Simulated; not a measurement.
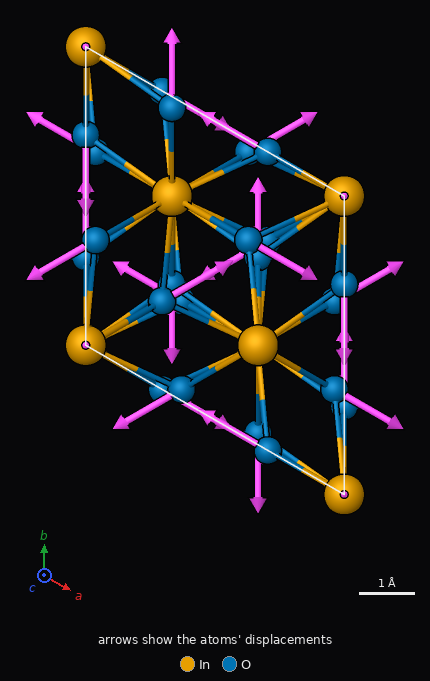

Phonons of a crystal of In$_{2}$O$_{3}$, space group R-3c (No. 167), at the zone centre. The optical levels lie at 127, 161, 170 (×2), 174 (×2), 219 (×2), 237, 265, 269 (×2), 295 (×2), 376, 384 (×2), 430 (×2), 483 (×2), 489, 499, 549, 584 (×2), 608 cm⁻¹. One mode is drawn. The pink arrows are the displacements of the atoms (eigenvector over the root of the mass), of arbitrary overall length and sign. A ball-and-stick model of the conventional cell (3 times the calculation's cell), seen along the c axis. Lengths and directions refer to the drawn axes.

Theory: DFT LDA, scalar-relativistic, plane waves, PAW. Settings: plane-wave cutoff 420 eV; k-point mesh 6 × 6 × 6; occupations gaussian; smearing width 0.05 eV; no spin polarisation.

Frequencies are those without the non-analytic (LO–TO) term.

Question: Which of these frequencies is the drawn mode's?

Answer: The level at 499 cm⁻¹. This is the A₁g mode, optical level 15 of 18, counted from below, Raman-active by symmetry. Atoms of one kind move against one another, with no net shift of any sublattice; it stretches the In–O bonds (2.24 Å); the kinetic energy is shared as O 97 %, In 3 %.

Run time: a run of the LDA phonon calculation behind this took 6.9 min of wall time on 2 threads of Intel Xeon at 2.5 GHz (Skylake/Cascade Lake), with a peak memory of 0.84 GiB. Command: `dft run input.yaml --threads 2 --pin off --max-ram 5120MiB --backend cpu --events-out ev --progress --plain --runs-dir out`. The host was shared, and the program was a development build.
